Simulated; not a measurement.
```
Ti O
1.0
     3.01066    0.00000    0.00000
    -1.50533    2.60731    0.00000
     0.00000    0.00000    3.21597
Ti O
1 1
Direct
  0.66667 0.33333 0.00000
  0.00000 0.00000 0.50000
```

Space group P-6m2; computed pressure about −40 GPa in this cell.

Theory: Kohn-Sham DFT of a periodic cell, PBEsol, built-in PAW.

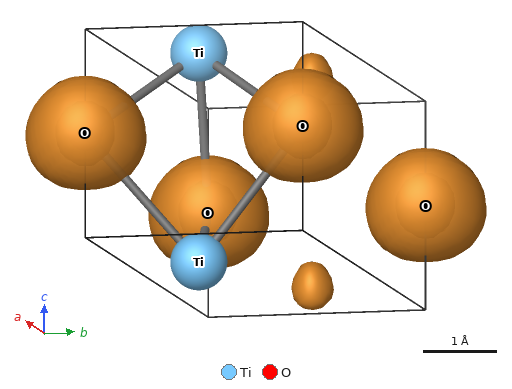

TiO. Isosurface of the ELF at 0.75 (orange), seen at an oblique angle. Core shells and regions of very low density are left out. Sticks mark near contacts.

Core electrons are frozen (PAW), and the valence fields are smoothed inside the atomic spheres.

What do the ELF domains correspond to?

Answer. The ELF exceeds this value in one region wrapped around O (its valence shell) and one pocket between the atoms, centred on no nucleus (multi-centre or interstitial), counted in one cell of 2 atoms. Any copies at cell faces, edges or corners count once. Profiles from the grid: Ti–O (2.37 Å): the ELF peaks at about 0.85 in the valence shell of O, 0.6 Å from its nucleus, and is about 0.10 at the midpoint (no localised pair shows between them).

Does the calculation give a band gap?

Answer. It has no gap at the Fermi level in this calculation; for some compounds with open d or f shells that is a failure of the functional, or of the magnetic order tried, and not a property.

Run time: a run of the PBEsol single point behind this (2 atoms in its input) took 2.9 s of wall time on one thread of Intel Xeon at 2.3 GHz, with a peak memory of 0.35 GiB. The command was `dft run input.yaml --threads 1 --pin off --max-ram 3584MiB --backend cpu --events-out ev --progress --plain --runs-dir out`. The host was shared, so the time is rough. The program was a development build.
